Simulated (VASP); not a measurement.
The VASP input:

POSCAR:
```
WO3
1.0
    3.8062047500      0.0000000000      0.0000000000
    0.0000000000      3.8062047500      0.0000000000
    0.0000000000      0.0000000000      3.8062047500
W O
1 3
Direct
    0.0000000000      0.0000000000      0.0000000000
    0.5000000000      0.0000000000      0.0000000000
    0.0000000000      0.5000000000      0.0000000000
    0.0000000000      0.0000000000      0.5000000000
```

INCAR.step1:
```
SYSTEM = WO3
PREC = Accurate
ENCUT = 520
EDIFF = 1E-6
ISMEAR = 0
SIGMA = 0.02
LREAL = .FALSE.
LASPH = .TRUE.
NELM = 60
ALGO = Fast
ISIF = 2
LWAVE = .FALSE.
LCHARG = .TRUE.
LMAXMIX = 4
GGA = PE
NBANDS = 24
```

KPOINTS.step1:
```
regular mesh
0
G
  7 7 7
  0 0 0
```

INCAR.step2:
```
SYSTEM = WO3
PREC = Accurate
ENCUT = 520
EDIFF = 1E-6
ISMEAR = -5
SIGMA = 0.02
LREAL = .FALSE.
LASPH = .TRUE.
NELM = 60
ALGO = Fast
ISIF = 2
LWAVE = .FALSE.
LCHARG = .FALSE.
LMAXMIX = 4
GGA = PE
LORBIT = 11
NBANDS = 24
NEDOS = 1001
ICHARG = 11
```

KPOINTS.step2:
```
regular mesh
0
G
  11 11 11
  0 0 0
```

System: WO3, space group Pm-3m (No. 221), 4 atoms in the cell.

Computed with VASP: PBE, VASP PAW PBE potentials, release 64 (W_sv, O), no spin polarisation, no spin-orbit coupling, 7×7×7 k mesh in the self-consistent step, 520 eV cutoff, Gaussian smearing of 0.02 eV.

Predict the main features of the density of states.

There is a gap; over the k points computed it is 0.65 eV. By projected weight, the top eV of the valence band is O almost alone (inside the spheres); the bottom eV of the conduction band is W (86 %) and O (14 %). The tallest peak in the window is at −1.3 eV; by projected weight it is O almost alone (inside the spheres).

The density of states was taken on a 11×11×11 mesh with the tetrahedron method. Spin-orbit coupling is left out, which matters for W. LDA, GGA and most meta-GGA functionals understate gaps. The usual form of WO3 is monoclinic.

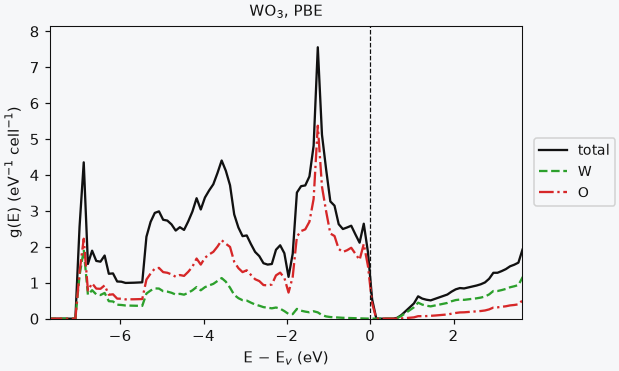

Density of states. Energies are counted from the top of the valence band. The partial curves are projected inside the PAW spheres; the rest of the total lies in parts that aren't drawn and between the spheres.

The VASP run behind this (4 atoms in its input) took 57 s (wall time) on one MPI rank of Intel Xeon Platinum 8259CL (Skylake/Cascade Lake). Launch command: `mpirun -np 1 vasp_std > vasp.out`. The host was shared, so the time is rough.
